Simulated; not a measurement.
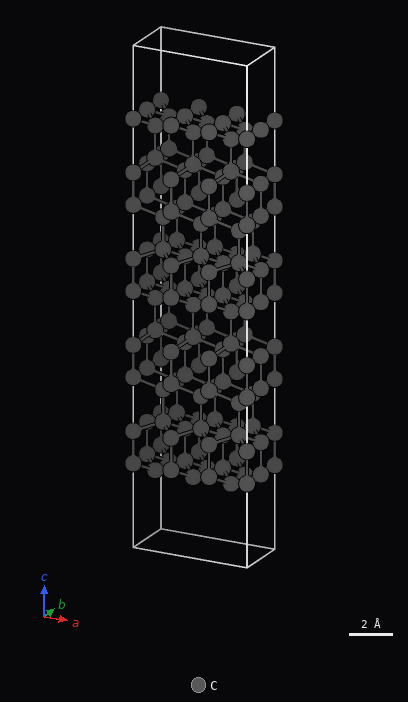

*The input geometry (ball-and-stick view of the 3 × 2 repeat of the cell, with the vacuum cut short, seen slightly off an axis). An atom can appear more than once, as a periodic image.*

Near neighbours in the periodic cell (some may lie outside the picture): C has 3 C at 1.54 Å; C has 4 C at 1.54 Å.

## C: geometry relaxation (part 1 of 2)

The run: geometry relaxation of C (slab, 18 atoms in the cell). Method and program: DFT PBE, scalar-relativistic, plane waves, PAW, no spin polarisation.

The structure derives from an entry of the Crystallography Open Database. The input holds or restrains some coordinates. It belongs to a series of runs on one base structure; here: clean surface, atoms relaxed.

**Input**
```yaml
crystal:
  lattice:
    - [2.52209884, 0.0, 0.0]
    - [-1.26104942, 2.18420167, 0.0]
    - [0.0, 0.0, 34.9890188224]
  atoms:
    - { symbol: C, position: [0.33333333, 0.66666667, 0.2572235605] }
    - { symbol: C, position: [0.0, 0.0, 0.2719372805] }
    - { symbol: C, position: [0.0, 0.0, 0.3160784604] }
    - { symbol: C, position: [0.66666667, 0.33333333, 0.3307921804] }
    - { symbol: C, position: [0.66666667, 0.33333333, 0.3749333503] }
    - { symbol: C, position: [0.0, 0.0, 0.3896470702] }
    - { symbol: C, position: [0.0, 0.0, 0.4337882401] }
    - { symbol: C, position: [0.33333333, 0.66666667, 0.4485019701] }
    - { symbol: C, position: [0.33333333, 0.66666667, 0.49264314] }
    - { symbol: C, position: [0.0, 0.0, 0.50735686] }
    - { symbol: C, position: [0.0, 0.0, 0.5514980299] }
    - { symbol: C, position: [0.66666667, 0.33333333, 0.5662117599] }
    - { symbol: C, position: [0.66666667, 0.33333333, 0.6103529298] }
    - { symbol: C, position: [0.0, 0.0, 0.6250666497] }
    - { symbol: C, position: [0.0, 0.0, 0.6692078196] }
    - { symbol: C, position: [0.33333333, 0.66666667, 0.6839215396] }
    - { symbol: C, position: [0.33333333, 0.66666667, 0.7280627195] }
    - { symbol: C, position: [0.0, 0.0, 0.7427764395] }
basis:
  ecutwfc: 600.0
  fft_grid_basis: typed
kpoints:
  mp_grid: { grid: [12, 12, 1] }
hamiltonian:
  xc: pbe
  pseudopotentials: { kind: paw }
scf:
  occupations: { method: gaussian, width: 0.1 }
output:
  forces: true
  eigenvalues: true
efield:
  axis: 3
  dipole_correction: true
  ramp_width: 0.04
relax:
  adjacent_minimum: "off"
  f_tol: 0.04
  max_steps: 40
  constraints: [{ sites: [0, 1, 2, 3, 4, 5, 6, 7] }]
```

Run as:
```bash
dft run input.yaml --threads 2 --pin off --max-ram 4423MiB --backend cpu --events-out ev --progress --plain --runs-dir out
```

**The program's output**
```
Engine: dft, x86_64-unknown-linux-gnu
Pseudopotentials: kind: paw
Pseudopotential: C, paw, valence charge 4, recommended cutoff 420 eV (normal), C.paw
Functional definition: PBE
  parameter kappa = 0.804
  parameter beta = 0.06672455060314922
  exchange = pbe_x(kappa = kappa, mu = beta*pi^2/3)
  correlation = pbe_c(beta = beta)
Crystal: 18 atoms, lattice volume = 192.747 Å³
Basis set: ecut = 600 eV, 6271 PW (Γ), exchange–correlation on 48×48×576 points (8 copies of the dense FFT grid, shifted against one another)
Bands: 54, of which v1, the nominal top of the filled ones, is band 36 counted from 1 (35 counted from 0)
Symmetry: 6 space group operations
Space group: P3m1 (ITA 156), of the structure as read, at distance tolerance 5.8e-5 Å
k-points: 19 of 144 (time reversal used)
Non-local potential: C, projectors of the file, l = 0: 2, l = 1: 2, l = 2: 1
PAW form: soft (Blöchl's): semilocal exchange-correlation on the pseudo side does not see the compensation charge
PAW one-centre angular grid: C, 110 points (default); XC on 64 Gauss nodes
Initial density: superposition of atomic densities (neutral atoms: chi_scale 0, normalization atom), corrected by the library's trained network
Initial wavefunctions: pseudopotential atomic-orbital guess
Functional: x = pbe(κ = 0.804, μ = 0.2195149727645171), c = pbe(β = 0.06672455060314922)
SCF iter   1: F=—  HF=-4509.496931 eV  |F-HF|=—  |Δ(HF+E_count)|=         —  Δρ=1.21e-2  dr2=1.09e0  ethr=1.77e-3  p=-0.000 e·Å  D=-2.41e-4 V/Å  ΔV_dip=0.01 eV  dr2_dipole=4.83e-1  V_vac-E_F(+/−)=6.52/6.51 eV  ⟨swp⟩=9.3  Hψ=6163  notcnv=0  defer=191
efield: sawtooth ramp at fractional position 0.9800 (placed from the atoms, in the widest stretch of the axis that holds none; the zero of the levels goes with the place), width 0.0400; the density the first Hamiltonian is built on has a dipole p = -0.000 e·Å; the dipole correction subtracts the counter field D = -2.41e-4 V/Å, which shifts the + side's vacuum level by +0.01 eV against the − side's; the planar-averaged density in the ramp window peaks in size at 3.0e-5 e/Å³
preconditioner: auto → LDOS  [metal: Δε(μ)=0.010 eV  Ē_g=16.367 eV  σ=0.100 eV  W_gap=0.06  n_scr=24 (ndim 8)  ℏωp=22.7 eV  f_vac=0.427  D(μ)=9.74/eV (n_scr^D=98)  β→1.0]
SCF iter   2: F=—  HF=-4509.453236 eV  |F-HF|=—  |Δ(HF+E_count)|=   4.37e-2  Δρ=7.50e-3  dr2=4.10e-1  ethr=1.52e-3  p=-0.001 e·Å  D=-1.23e-3 V/Å  ΔV_dip=0.04 eV  dr2_dipole=8.69e-2  V_vac-E_F(+/−)=6.17/6.13 eV  ⟨swp⟩=2.5  Hψ=1291  notcnv=0  defer=203
SCF iter   3: F=—  HF=-4509.462513 eV  |F-HF|=—  |Δ(HF+E_count)|=   9.28e-3  Δρ=6.62e-3  dr2=3.71e-1  ethr=5.69e-4  p=-0.002 e·Å  D=-1.79e-3 V/Å  ΔV_dip=0.06 eV  dr2_dipole=1.18e-3  V_vac-E_F(+/−)=5.94/5.88 eV  ⟨swp⟩=3.3  Hψ=1532  notcnv=0  defer=207
SCF iter   4: F=—  HF=-4509.428633 eV  |F-HF|=—  |Δ(HF+E_count)|=   3.39e-2  Δρ=5.00e-3  dr2=1.71e-1  ethr=5.15e-4  p=-0.002 e·Å  D=-2.25e-3 V/Å  ΔV_dip=0.08 eV  dr2_dipole=4.74e-4  V_vac-E_F(+/−)=5.84/5.77 eV  ⟨swp⟩=2.8  Hψ=1446  notcnv=0  defer=204
SCF iter   5: F=—  HF=-4509.424593 eV  |F-HF|=—  |Δ(HF+E_count)|=   4.04e-3  Δρ=4.17e-3  dr2=1.12e-1  ethr=2.37e-4  p=-0.003 e·Å  D=-3.23e-3 V/Å  ΔV_dip=0.11 eV  dr2_dipole=1.89e-4  V_vac-E_F(+/−)=5.69/5.58 eV  ⟨swp⟩=2.0  Hψ=1185  notcnv=0  defer=204
SCF iter   6: F=—  HF=-4509.415028 eV  |F-HF|=—  |Δ(HF+E_count)|=   9.57e-3  Δρ=2.23e-3  dr2=5.03e-2  ethr=1.55e-4  p=-0.004 e·Å  D=-4.13e-3 V/Å  ΔV_dip=0.14 eV  dr2_dipole=9.36e-4  V_vac-E_F(+/−)=5.49/5.35 eV  ⟨swp⟩=2.6  Hψ=1020  notcnv=0  defer=204
SCF iter   7: F=—  HF=-4509.410993 eV  |F-HF|=—  |Δ(HF+E_count)|=   4.03e-3  Δρ=1.32e-3  dr2=1.67e-2  ethr=6.99e-5  p=-0.005 e·Å  D=-4.69e-3 V/Å  ΔV_dip=0.16 eV  dr2_dipole=2.23e-3  V_vac-E_F(+/−)=5.47/5.31 eV  ⟨swp⟩=3.2  Hψ=1281  notcnv=0  defer=205
SCF iter   8: F=—  HF=-4509.408709 eV  |F-HF|=—  |Δ(HF+E_count)|=   2.28e-3  Δρ=7.46e-4  dr2=3.76e-3  ethr=2.31e-5  p=-0.005 e·Å  D=-4.69e-3 V/Å  ΔV_dip=0.16 eV  dr2_dipole=8.63e-5  V_vac-E_F(+/−)=5.55/5.39 eV  ⟨swp⟩=2.1  Hψ=1454  notcnv=0  defer=210
SCF iter   9: F=—  HF=-4509.409175 eV  |F-HF|=—  |Δ(HF+E_count)|=   4.67e-4  Δρ=4.26e-4  dr2=2.68e-3  ethr=5.22e-6  p=-0.005 e·Å  D=-4.35e-3 V/Å  ΔV_dip=0.15 eV  dr2_dipole=2.28e-3  V_vac-E_F(+/−)=5.64/5.49 eV  ⟨swp⟩=2.6  Hψ=1440  notcnv=0  defer=209
SCF iter  10: F=—  HF=-4509.409300 eV  |F-HF|=—  |Δ(HF+E_count)|=   1.25e-4  Δρ=2.37e-4  dr2=3.26e-4  ethr=3.73e-6  p=-0.004 e·Å  D=-4.08e-3 V/Å  ΔV_dip=0.14 eV  dr2_dipole=2.06e-4  V_vac-E_F(+/−)=5.68/5.53 eV  ⟨swp⟩=2.2  Hψ=1011  notcnv=0  defer=209
SCF iter  11: F=—  HF=-4509.409348 eV  |F-HF|=—  |Δ(HF+E_count)|=   4.82e-5  Δρ=1.23e-4  dr2=8.89e-5  ethr=4.53e-7  p=-0.004 e·Å  D=-3.76e-3 V/Å  ΔV_dip=0.13 eV  dr2_dipole=6.56e-5  V_vac-E_F(+/−)=5.71/5.57 eV  ⟨swp⟩=2.6  Hψ=1477  notcnv=0  defer=207
SCF iter  12: F=-4509.409342 eV  HF=-4509.409361 eV  |F-HF|=1.87e-5  |Δ(HF+E_count)|=   1.26e-5  Δρ=7.37e-5  dr2=2.45e-5  ethr=5.56e-8  p=-0.004 e·Å  D=-3.56e-3 V/Å  ΔV_dip=0.12 eV  dr2_dipole=4.11e-6  V_vac-E_F(+/−)=5.72/5.59 eV  ⟨swp⟩=32.8  Hψ=9123  notcnv=0
SCF 1 converged in 12 iterations: F = -4509.409342 eV  dr2 = 2.45e-5
  greatest PAW one-centre occupation: 0.658 electrons in one spin orbital (limit 2), on the C atom at site 0 (counted from 0), in its partial waves of l = 0
relax step   1: F+E_penalty+E_count = -4509.40934204 eV  Δ(F+E_penalty+E_count) = +0.000e0 eV  max|allowed force component| = 4.767e0 eV/Å  Δτ_max = 0.0000 Å  (12 SCF iters, dr2 threshold 4.00e-5 eV, accepted)
Initial density: handed on by an earlier stage of this run
Initial wavefunctions: those handed on with the density
SCF iter   1: F=—  HF=-4509.819618 eV  |F-HF|=—  |Δ(HF+E_count)|=         —  Δρ=2.21e-2  dr2=2.77e1  ethr=3.10e-3  p=-0.004 e·Å  D=-3.56e-3 V/Å  ΔV_dip=0.12 eV  dr2_dipole=2.90e1  V_vac-E_F(+/−)=5.64/5.52 eV  ⟨swp⟩=4.0  Hψ=2311  notcnv=0  defer=195
efield: sawtooth ramp at fractional position 0.9800 (handed on by an earlier solve), width 0.0400; the density the first Hamiltonian is built on has a dipole p = -0.004 e·Å; the dipole correction subtracts the counter field D = -3.56e-3 V/Å, which shifts the + side's vacuum level by +0.12 eV against the − side's; the planar-averaged density in the ramp window peaks in size at 6.5e-7 e/Å³
preconditioner: auto → LDOS  [metal: Δε(μ)=0.027 eV  Ē_g=16.322 eV  σ=0.100 eV  W_gap=0.15  n_scr=24 (ndim 8)  ℏωp=22.7 eV  f_vac=0.431  D(μ)=8.81/eV (n_scr^D=32)  β→1.0]
SCF iter   2: F=—  HF=-4509.741413 eV  |F-HF|=—  |Δ(HF+E_count)|=   7.82e-2  Δρ=4.01e-3  dr2=3.64e-2  ethr=3.10e-3  p=0.007 e·Å  D=7.00e-3 V/Å  ΔV_dip=-0.24 eV  dr2_dipole=4.46e-4  V_vac-E_F(+/−)=5.31/5.55 eV  ⟨swp⟩=1.8  Hψ=1248  notcnv=0  defer=199
SCF iter   3: F=—  HF=-4509.746094 eV  |F-HF|=—  |Δ(HF+E_count)|=   4.68e-3  Δρ=5.21e-3  dr2=6.60e-1  ethr=5.05e-5  p=0.010 e·Å  D=9.45e-3 V/Å  ΔV_dip=-0.33 eV  dr2_dipole=6.63e-1  V_vac-E_F(+/−)=5.24/5.57 eV  ⟨swp⟩=3.3  Hψ=2275  notcnv=0  defer=211
SCF iter   4: F=—  HF=-4509.741254 eV  |F-HF|=—  |Δ(HF+E_count)|=   4.84e-3  Δρ=3.10e-3  dr2=1.47e-1  ethr=5.05e-5  p=0.010 e·Å  D=9.84e-3 V/Å  ΔV_dip=-0.34 eV  dr2_dipole=1.37e-1  V_vac-E_F(+/−)=5.23/5.58 eV  ⟨swp⟩=2.0  Hψ=1414  notcnv=0  defer=209
SCF iter   5: F=—  HF=-4509.740163 eV  |F-HF|=—  |Δ(HF+E_count)|=   1.09e-3  Δρ=2.01e-3  dr2=2.78e-2  ethr=5.05e-5  p=0.011 e·Å  D=1.06e-2 V/Å  ΔV_dip=-0.37 eV  dr2_dipole=1.51e-2  V_vac-E_F(+/−)=5.21/5.58 eV  ⟨swp⟩=2.2  Hψ=1141  notcnv=0  defer=210
SCF iter   6: F=—  HF=-4509.738862 eV  |F-HF|=—  |Δ(HF+E_count)|=   1.30e-3  Δρ=8.53e-4  dr2=8.71e-3  ethr=3.86e-5  p=0.014 e·Å  D=1.34e-2 V/Å  ΔV_dip=-0.47 eV  dr2_dipole=7.17e-4  V_vac-E_F(+/−)=5.14/5.61 eV  ⟨swp⟩=2.0  Hψ=1072  notcnv=0  defer=210
SCF iter   7: F=—  HF=-4509.738030 eV  |F-HF|=—  |Δ(HF+E_count)|=   8.33e-4  Δρ=4.10e-4  dr2=2.77e-3  ethr=1.21e-5  p=0.015 e·Å  D=1.41e-2 V/Å  ΔV_dip=-0.49 eV  dr2_dipole=1.24e-4  V_vac-E_F(+/−)=5.12/5.61 eV  ⟨swp⟩=2.1  Hψ=1101  notcnv=0  defer=210
SCF iter   8: F=—  HF=-4509.738099 eV  |F-HF|=—  |Δ(HF+E_count)|=   6.89e-5  Δρ=3.12e-4  dr2=1.64e-3  ethr=3.85e-6  p=0.014 e·Å  D=1.34e-2 V/Å  ΔV_dip=-0.47 eV  dr2_dipole=5.10e-4  V_vac-E_F(+/−)=5.15/5.61 eV  ⟨swp⟩=2.4  Hψ=1270  notcnv=0  defer=210
SCF iter   9: F=—  HF=-4509.737855 eV  |F-HF|=—  |Δ(HF+E_count)|=   2.44e-4  Δρ=2.24e-4  dr2=9.94e-4  ethr=2.28e-6  p=0.014 e·Å  D=1.28e-2 V/Å  ΔV_dip=-0.45 eV  dr2_dipole=6.30e-4  V_vac-E_F(+/−)=5.16/5.61 eV  ⟨swp⟩=1.9  Hψ=1202  notcnv=0  defer=210
SCF iter  10: F=—  HF=-4509.737882 eV  |F-HF|=—  |Δ(HF+E_count)|=   2.68e-5  Δρ=1.25e-4  dr2=2.39e-4  ethr=1.38e-6  p=0.013 e·Å  D=1.22e-2 V/Å  ΔV_dip=-0.43 eV  dr2_dipole=1.70e-4  V_vac-E_F(+/−)=5.18/5.61 eV  ⟨swp⟩=2.0  Hψ=1164  notcnv=0  defer=210
SCF iter  11: F=-4509.737893 eV  HF=-4509.737957 eV  |F-HF|=6.47e-5  |Δ(HF+E_count)|=   7.58e-5  Δρ=6.38e-5  dr2=5.52e-5  ethr=1.39e-7  p=0.013 e·Å  D=1.18e-2 V/Å  ΔV_dip=-0.41 eV  dr2_dipole=3.06e-5  V_vac-E_F(+/−)=5.19/5.61 eV  ⟨swp⟩=21.9  Hψ=7116  notcnv=0
SCF 2 converged in 11 iterations: F = -4509.737893 eV  dr2 = 5.52e-5
  greatest PAW one-centre occupation: 0.658 electrons in one spin orbital (limit 2), on the C atom at site 17 (counted from 0), in its partial waves of l = 0
relax step   2: F+E_penalty+E_count = -4509.73789259 eV  Δ(F+E_penalty+E_count) = -3.286e-1 eV  max|allowed force component| = 2.753e0 eV/Å  Δτ_max = 0.0907 Å  (11 SCF iters, dr2 threshold 1.00e-4 eV, accepted)
[... from here on the SCF iterations and repeated set-up lines of each step are left out, up to the last step ...]
SCF 3 converged in 11 iterations: F = -4509.923944 eV  dr2 = 6.83e-5
relax step   3: F+E_penalty+E_count = -4509.92394433 eV  Δ(F+E_penalty+E_count) = -1.861e-1 eV  max|allowed force component| = 9.816e-1 eV/Å  Δτ_max = 0.1580 Å  (11 SCF iters, dr2 threshold 1.00e-4 eV, accepted)
SCF 4 converged in 11 iterations: F = -4509.967558 eV  dr2 = 2.10e-5
relax step   4: F+E_penalty+E_count = -4509.96755751 eV  Δ(F+E_penalty+E_count) = -4.361e-2 eV  max|allowed force component| = 3.096e-1 eV/Å  Δτ_max = 0.1198 Å  (11 SCF iters, dr2 threshold 1.00e-4 eV, accepted)
SCF 5 converged in 11 iterations: F = -4509.979755 eV  dr2 = 2.80e-6
relax step   5: F+E_penalty+E_count = -4509.97975458 eV  Δ(F+E_penalty+E_count) = -1.220e-2 eV  max|allowed force component| = 1.695e-1 eV/Å  Δτ_max = 0.0723 Å  (11 SCF iters, dr2 threshold 9.54e-6 eV, accepted)
SCF 6 converged in 13 iterations: F = -4510.032820 eV  dr2 = 1.11e-7
relax step   6: F+E_penalty+E_count = -4510.03281987 eV  Δ(F+E_penalty+E_count) = -5.307e-2 eV  max|allowed force component| = 3.602e-1 eV/Å  Δτ_max = 0.1953 Å  (13 SCF iters, dr2 threshold 2.86e-6 eV, accepted)
SCF 7 converged in 8 iterations: F = -4510.080636 eV  dr2 = 2.82e-5
relax step   7: F+E_penalty+E_count = -4510.08063598 eV  Δ(F+E_penalty+E_count) = -4.782e-2 eV  max|allowed force component| = 8.712e-1 eV/Å  Δτ_max = 0.1954 Å  (8 SCF iters, dr2 threshold 3.89e-5 eV, accepted)
SCF 8 converged in 8 iterations: F = -4510.166795 eV  dr2 = 1.47e-5
relax step   8: F+E_penalty+E_count = -4510.16679476 eV  Δ(F+E_penalty+E_count) = -8.616e-2 eV  max|allowed force component| = 4.907e-1 eV/Å  Δτ_max = 0.2000 Å  (8 SCF iters, dr2 threshold 1.00e-4 eV, accepted)
SCF 9 converged in 9 iterations: F = -4510.209752 eV  dr2 = 1.92e-5
relax step   9: F+E_penalty+E_count = -4510.20975157 eV  Δ(F+E_penalty+E_count) = -4.296e-2 eV  max|allowed force component| = 2.827e-1 eV/Å  Δτ_max = 0.2000 Å  (9 SCF iters, dr2 threshold 7.64e-5 eV, accepted)
SCF 10 converged in 9 iterations: F = -4510.230472 eV  dr2 = 1.28e-5
relax step  10: F+E_penalty+E_count = -4510.23047199 eV  Δ(F+E_penalty+E_count) = -2.072e-2 eV  max|allowed force component| = 5.919e-2 eV/Å  Δτ_max = 0.1936 Å  (9 SCF iters, dr2 threshold 2.54e-5 eV, accepted)
SCF 11 converged in 13 iterations: F = -4510.229111 eV  dr2 = 1.60e-8
relax step  11: F+E_penalty+E_count = -4510.22911114 eV  Δ(F+E_penalty+E_count) = +1.361e-3 eV  max|allowed force component| = 3.952e-1 eV/Å  Δτ_max = 0.1951 Å  (13 SCF iters, rejected (line search))
SCF 12 converged in 12 iterations: F = -4510.234762 eV  dr2 = 9.15e-8
relax step  12: F+E_penalty+E_count = -4510.23476228 eV  Δ(F+E_penalty+E_count) = -4.290e-3 eV  max|allowed force component| = 2.584e-2 eV/Å  Δτ_max = 0.0895 Å  (12 SCF iters, accepted)
SCF 13 converged in 10 iterations: F = -4510.237308 eV  dr2 = 6.45e-8
relax step  13: F+E_penalty+E_count = -4510.23730839 eV  Δ(F+E_penalty+E_count) = -2.546e-3 eV  max|allowed force component| = 5.926e-2 eV/Å  Δτ_max = 0.0962 Å  (10 SCF iters, accepted)
SCF 14 converged in 10 iterations: F = -4510.238846 eV  dr2 = 2.92e-8
relax step  14: F+E_penalty+E_count = -4510.23884605 eV  Δ(F+E_penalty+E_count) = -1.538e-3 eV  max|allowed force component| = 4.988e-2 eV/Å  Δτ_max = 0.1180 Å  (10 SCF iters, accepted)
SCF 15 converged in 11 iterations: F = -4510.239238 eV  dr2 = 3.29e-8
relax step  15: F+E_penalty+E_count = -4510.23923787 eV  Δ(F+E_penalty+E_count) = -3.918e-4 eV  max|allowed force component| = 1.932e-2 eV/Å  Δτ_max = 0.0672 Å  (11 SCF iters, dr2 threshold 1.76e-6 eV, accepted)
iter 1 solved again at ethr=1.15e-10 eV; its pass at ethr=3.10e-3 eV (dr2=8.31e-8 eV) is discarded
SCF iter   1: F=—  HF=-4510.239236 eV  |F-HF|=—  |Δ(HF+E_count)|=         —  Δρ=2.41e-6  dr2=8.33e-8  ethr=1.15e-10  p=0.037 e·Å  D=3.46e-2 V/Å  ΔV_dip=-1.21 eV  dr2_dipole=5.85e-8  V_vac-E_F(+/−)=4.43/5.64 eV  ⟨swp⟩=1.1  Hψ=2547  notcnv=0
efield: sawtooth ramp at fractional position 0.9800 (handed on by an earlier solve), width 0.0400; the density the first Hamiltonian is built on has a dipole p = 0.037 e·Å; the dipole correction subtracts the counter field D = 3.46e-2 V/Å, which shifts the + side's vacuum level by -1.21 eV against the − side's; the planar-averaged density in the ramp window peaks in size at 6.4e-8 e/Å³
preconditioner: auto → LDOS  [metal: Δε(μ)=0.016 eV  Ē_g=16.086 eV  σ=0.100 eV  W_gap=0.09  n_scr=24 (ndim 8)  ℏωp=22.7 eV  f_vac=0.394  D(μ)=9.37/eV (n_scr^D=86)  β→1.0]
SCF iter   2: F=-4510.239238 eV  HF=-4510.239238 eV  |F-HF|=5.58e-8  |Δ(HF+E_count)|=   1.86e-6  Δρ=1.74e-6  dr2=5.18e-8  ethr=1.15e-10  p=0.037 e·Å  D=3.46e-2 V/Å  ΔV_dip=-1.21 eV  dr2_dipole=1.70e-8  V_vac-E_F(+/−)=4.43/5.64 eV  ⟨swp⟩=7.5  Hψ=4776  notcnv=0
SCF 16 converged in 2 iterations: F = -4510.239238 eV  dr2 = 5.18e-8
relax step  16: F+E_penalty+E_count = -4510.23923783 eV  Δ(F+E_penalty+E_count) = +3.489e-8 eV  max|allowed force component| = 1.932e-2 eV/Å  Δτ_max = 0.0000 Å  (2 SCF iters, accepted)
```

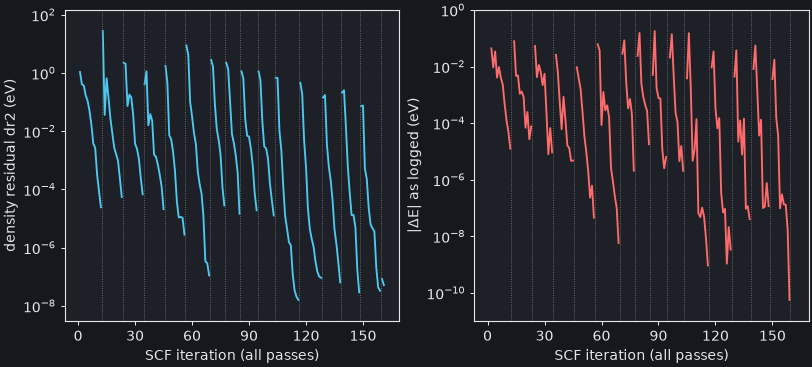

*Convergence of the self-consistent field: density residual dr2 and size of the energy change against the SCF iteration. The dotted lines part the SCF passes of the relaxation: geometry steps, rejected trials and re-solves on a re-selected basis.*

The 16 passes take 2 to 13 iterations each, 161 in all.

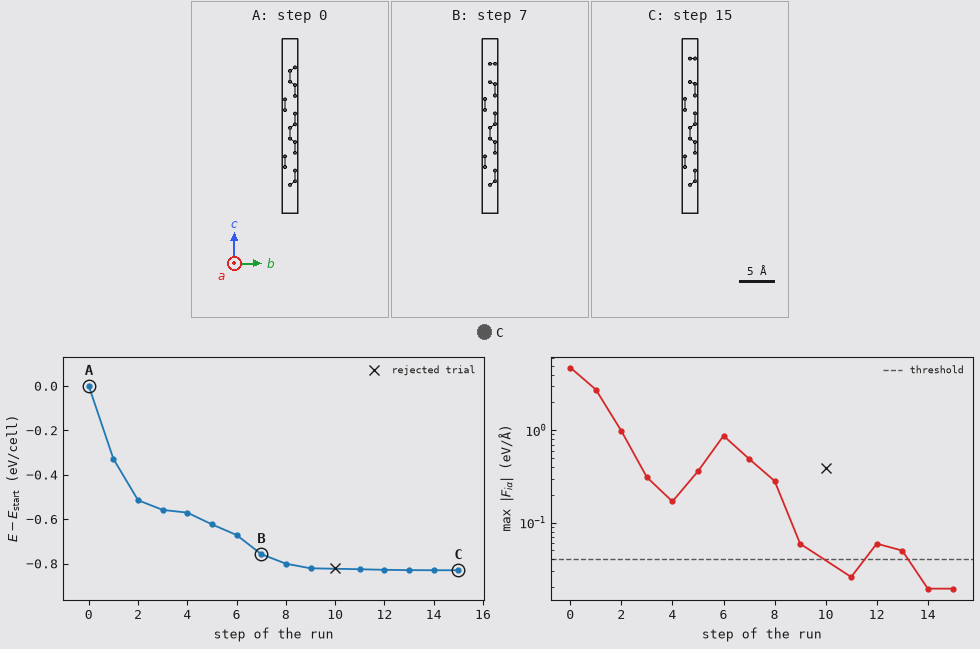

*Frames of the restrained relaxation (ball-and-stick view of the cell of the calculation, with the vacuum cut short (origin shifted), along the a axis) above the curves, on which the letters mark them (the first geometry is step 0 here and step 1 in the log).*

The PBE relaxation behind this (18 atoms in its input) needed 5.5 min of wall time on 2 threads of Intel Xeon Platinum 8259CL (Skylake/Cascade Lake), with a peak memory of 0.78 GiB. The host was shared, and the program was a development build.
